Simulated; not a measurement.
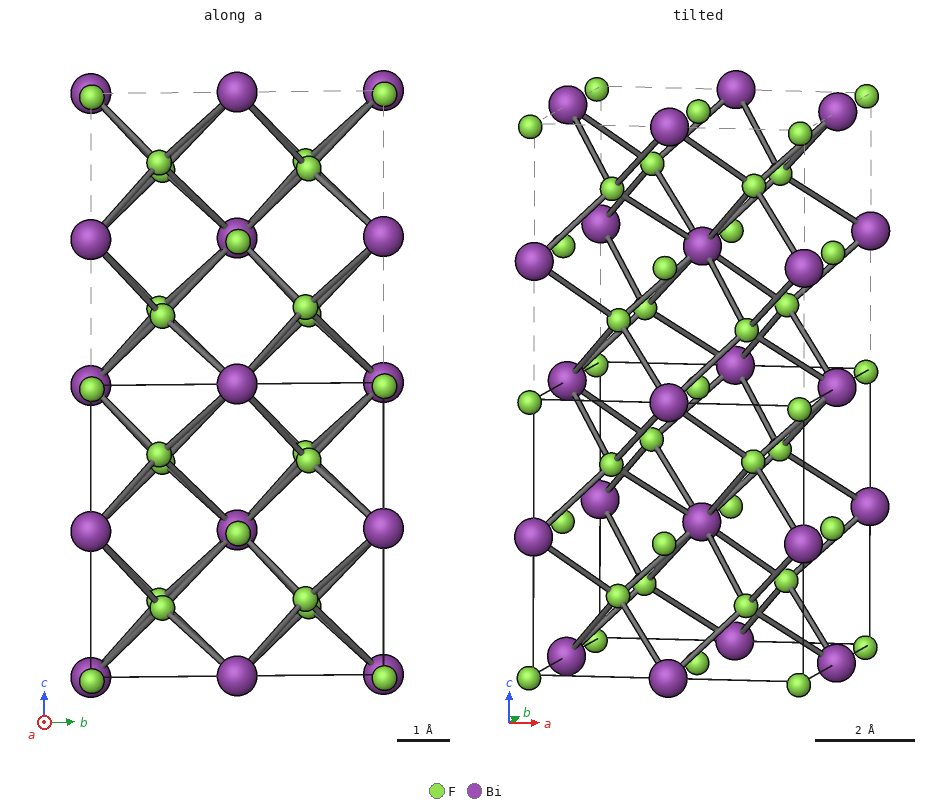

View along the a axis and slightly off an axis, drawn as a ball-and-stick model. The solid frame is a single drawn cell (a repeat of the simulation cell) within a 1×1×2 block.

BiF3, a = 5.64 Å, b = 5.65 Å, c = 5.64 Å, α = 89.41°, β = 89.50°, γ = 90.27°.

Electronic-structure method: DFT PBE, scalar-relativistic, plane waves, PAW. Parameters: wavefunction cutoff 420 eV, k-points about 0.24 Å⁻¹ apart, Gaussian smearing of 0.02 eV, no spin polarisation.

Q: Predict the gap.

A: An insulator at this level, with a gap of 4.34 eV on the k-mesh (the true edges may lie between mesh points, so the gap can be somewhat smaller).

Q: What is the computed pressure?

A: The computed pressure is 13.2 GPa (compressed: it would expand).

Starting structure: a measured structure from the Crystallography Open Database. The cell was then strained or its atoms displaced on purpose. It was run through an electronic-structure code as a DFT input.

At this level of theory the cell isn't at rest (compressed, at 13 GPa and force components up to 1.0 eV/Å), so its distances can differ from those at equilibrium, the more so the softer the solid.

Time and hardware: the PBE single point behind this (4 atoms in its input) took 38 s of wall time on one thread (processor not recorded). Launch command: `dft run input.yaml --threads 1 --pin off --max-ram 1331MiB --backend cpu --events-out ev --progress --plain --runs-dir out`. The program was a development build.
